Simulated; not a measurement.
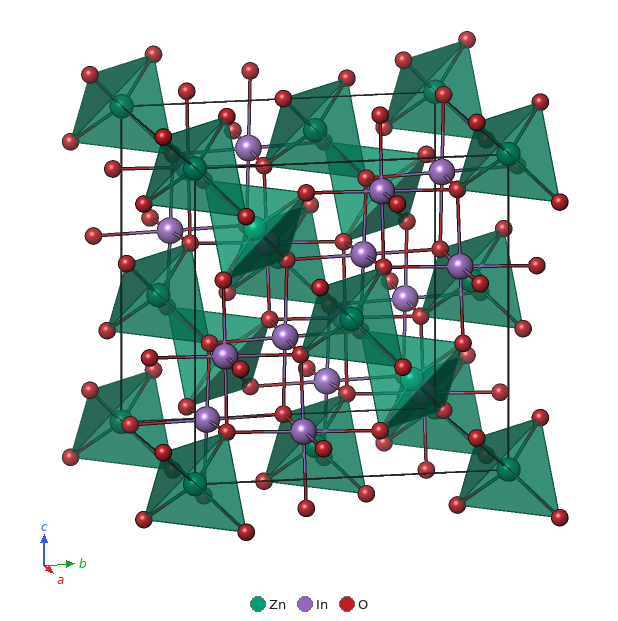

View slightly off an axis, drawn as a polyhedral model. The parallelepiped is the conventional unit cell. Some atoms of the next cells are drawn as well. Cell: a = 9.222 Å, b = 9.222 Å, c = 9.222 Å, α = 90.00°, β = 90.00°, γ = 90.00°.

What can be read from this drawing?

- The material is ZnIn₂O₄.
- The atoms follow space group Fd-3m (No. 227); the Bravais lattice is face-centred cubic.
- Prototype: spinel.
- The cell has 56 atoms, namely 8 Zn, 16 In, 32 O.
- The polyhedra are ZnO4 tetrahedra; they share no atoms with one another.
- Zn sits among four O in a tetrahedral arrangement at about 2.1 Å. Each In atom has six O in an octahedral arrangement at about 2.2 Å around it. O bonds to three In and one Zn (about 2.2 Å to In, 2.1 Å to Zn).
- The bonds build a three-dimensional framework.

The model was built from a structure listed in the Materials Project. The cell was then strained or its atoms displaced on purpose. The atoms were relaxed in a fixed cell with the program, DFT PBE, scalar-relativistic, plane waves, PAW.

At this level of theory the cell isn't at rest (stretched, at -7 GPa), so its distances can differ from those at equilibrium, the more so the softer the solid.

The PBE relaxation behind this (14 atoms in its input) needed 36 s (wall time) on 4 threads of AMD EPYC (Zen 3), with a peak memory of 0.81 GiB. Launch command: `dft run input.yaml --threads 4 --pin off --max-ram 10240MiB --backend cpu --events-out ev --progress --plain --runs-dir out`. The host was shared with other jobs. The program was a development build.
